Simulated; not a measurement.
A series of calculations on HfSi2

**1. Relaxation**

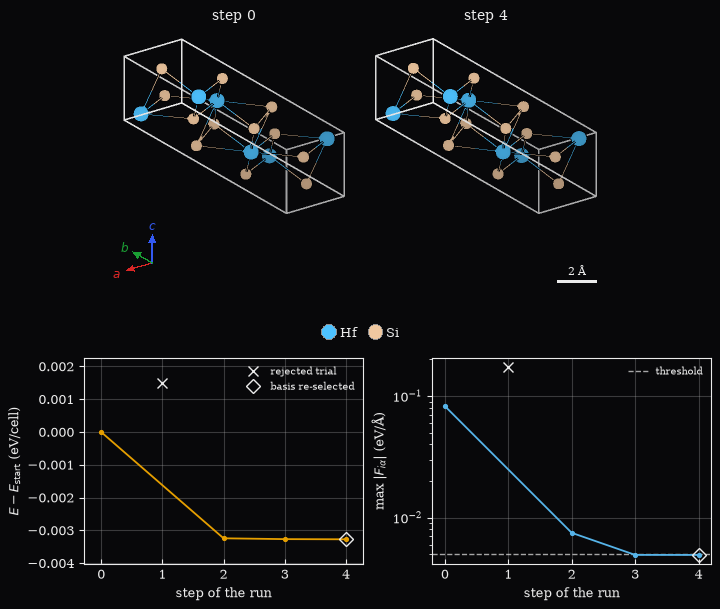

First and last geometry of a relaxation of solid HfSi$_{2}$ (set up in Cmcm), with the history of the run. Style: ball-and-stick. Shown: the conventional cell (2 times the calculation's cell), from a free direction. Lengths and directions refer to the drawn axes.

Method: DFT PBE, scalar-relativistic, plane waves, PAW. Settings: plane-wave cutoff 420 eV; k-point mesh 10 × 10 × 10; occupations gaussian; smearing width 0.1 eV; no spin polarisation; cell and atoms relaxed; force threshold 0.005 eV/Å; at most 80 steps.

### Did the run converge, and what did it change?

It converged. After 2 accepted moves (4 points after the start) the energy has fallen by 3.3 meV per cell of the calculation. Largest force component: 0.083 eV/Å at the start, 0.0049 eV/Å at the end. Pressure: −0.16 GPa at the start and −0.02 GPa at the end. The line search rejected the trial step at point 1 of the run, counted from 0. At 1 point the geometry stayed and the basis and grid were re-selected for the new cell (energy shift of less than 0.05 meV per cell of the calculation at most each time). The largest moves relative to the cell, 0.009 Å, are those of Hf atoms. By element the largest moves are Hf 0.009 Å, Si 0.005 Å. The drawn cell changes at constant volume: a 3.706 → 3.683 Å (−0.6 %), b 14.539 → 14.592 Å (+0.4 %), c 3.651 → 3.660 Å (+0.2 %). Some distances before and after: Hf–Si 2.807 → 2.797 Å. The space group stays Cmcm (No. 63).

```
step  E − E(0), meV/atom  largest force component, eV/Å  pressure, GPa  volume, Å³/atom                      note
   0                0.00                         0.0826          -0.16           16.392                          
   1                0.25                         0.1727           0.08           16.393                  rejected
   2               -0.54                         0.0075          -0.07           16.393                          
   3               -0.54                         0.0049          -0.02           16.388                          
   4               -0.55                         0.0049          -0.02           16.388  same geometry, new basis
```

**2. Relaxation**

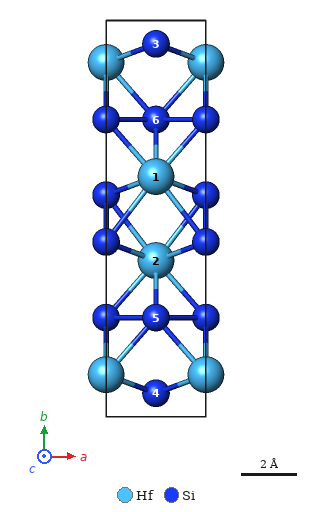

Solid HfSi₂ (set up in Cmcm) (coarse preliminary run), before the relaxation. The picture is a ball-and-stick view of the conventional cell (2 times the calculation's cell), seen along the c axis. Lengths and directions refer to the drawn axes.

All numbers below come from DFT PBEsol, scalar-relativistic, plane waves, PAW.

Input
```yaml
crystal:
  lattice:
    - [1.836, -7.285, 0.0]
    - [1.836, 7.285, 0.0]
    - [0.0, 0.0, 3.641]
  atoms:
    - { symbol: Hf, position: [0.894, 0.106, 0.75] }
    - { symbol: Hf, position: [0.106, 0.894, 0.25] }
    - { symbol: Si, position: [0.559, 0.441, 0.75] }
    - { symbol: Si, position: [0.441, 0.559, 0.25] }
    - { symbol: Si, position: [0.25, 0.75, 0.75] }
    - { symbol: Si, position: [0.75, 0.25, 0.25] }
basis:
  ecutwfc: 420
kpoints:
  mp_grid: { grid: [6, 6, 6] }
hamiltonian:
  xc: pbesol
scf:
  occupations: { method: gaussian, width: 0.1 }
output:
  forces: true
  stress: true
  eigenvalues: true
relax:
  adjacent_minimum: "off"
  f_tol: 0.05
  max_steps: 80
  cell: { stress_tol: 0.5 }
```

Launched with:
```bash
dft run input.yaml --threads 1 --pin off --max-ram 2560MiB --backend cpu --events-out ev --progress --plain --runs-dir out
```

Where does the relaxation end?

Answer. The largest moves relative to the cell, 0.050 Å, are those of Si3 and Si4. Si3 goes along +b. Largest moves by element: Si 0.050 Å, Hf 0.026 Å. The volume changes by −2.2 %, with a 3.672 → 3.670 Å (−0.1 %), b 14.570 → 14.300 Å (−1.9 %), c 3.641 → 3.629 Å (−0.3 %). Near-neighbour distances that change, for instance: Hf1–Hf2 3.585 → 3.488 Å, Hf1–Si3 3.025 → 2.929 Å, Si3–Si4 2.504 → 2.411 Å, Hf1–Si6 2.778 → 2.764 Å. The space group stays Cmcm (No. 63). After 4 accepted moves (6 points after the start) the energy has fallen by 68.7 meV per cell of the calculation. The largest force component goes from 0.61 to 0.0034 eV/Å. The pressure goes from −2.86 to −0.01 GPa. The line search rejected the trial step at point 4 of the run, counted from 0. At 1 point the geometry stayed and the basis and grid were re-selected for the new cell (energy shift of 0.5 meV per cell of the calculation at most each time).

After the run, drawn alike:

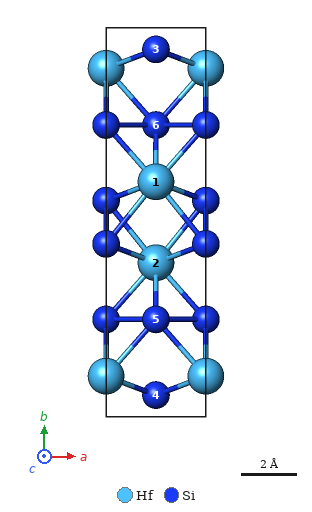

**3. A change**

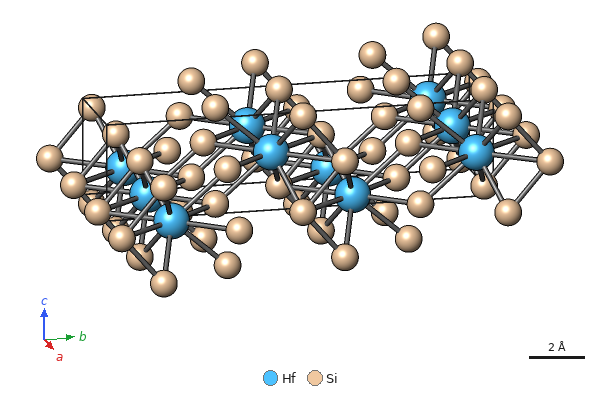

Reference structure: crystalline HfSi2 (set up in Cmcm). Style: ball-and-stick. Shown: the cell of the calculation, repeated 2 × 1 × 1 with one cell outlined, slightly off an axis.

The calculation used DFT PBE, scalar-relativistic, plane waves, PAW. Settings: plane-wave cutoff 420 eV; k-point mesh 10 × 4 × 10; occupations gaussian; smearing width 0.1 eV; no spin polarisation.

The variant: Biaxial strain in the a–b plane, −3.0 %, is applied. The c axis and the atoms are relaxed.

### What is the effect?

The energy rises by 23.1 meV per atom. Pressure: 0.0 GPa before, 5.2 GPa after. The principal stresses (compression positive) are 8.6 GPa along a, 6.9 GPa along b, none along the third axis. The drawn cell changes as follows: a 3.683 → 3.572 Å (−3.0 %), b 14.592 → 14.154 Å (−3.0 %), c 3.660 → 3.732 Å (+2.0 %); the volume changes by −4.0 %. The largest moves relative to the cell, 0.021 Å, are those of Si atoms. Largest moves by element: Si 0.021 Å, Hf 0.018 Å. Among the bonded contacts that change: Hf–Si 2.970 → 2.876 Å, Hf–Si 2.796 → 2.742 to 2.770 Å, Hf–Si 2.701 → 2.675 Å, Si–Si 2.420 → 2.431 Å. The space group stays Cmcm (No. 63).

Drawn alike, the variant:

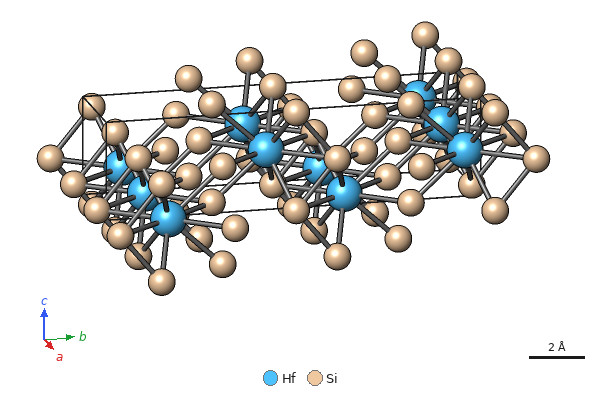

Wall time of the runs, where recorded: PBE single point (12 atoms), 2.1 min; PBE cell relaxation (2 runs, 6 to 12 atoms), 2.9 to 3 min each; PBEsol cell relaxation (6 atoms), 3.7 min. They ran on one thread of various AMD EPYC and Intel Xeon processors. Each time covers all that its run computed. The hosts were shared with other jobs. The program was a development build.
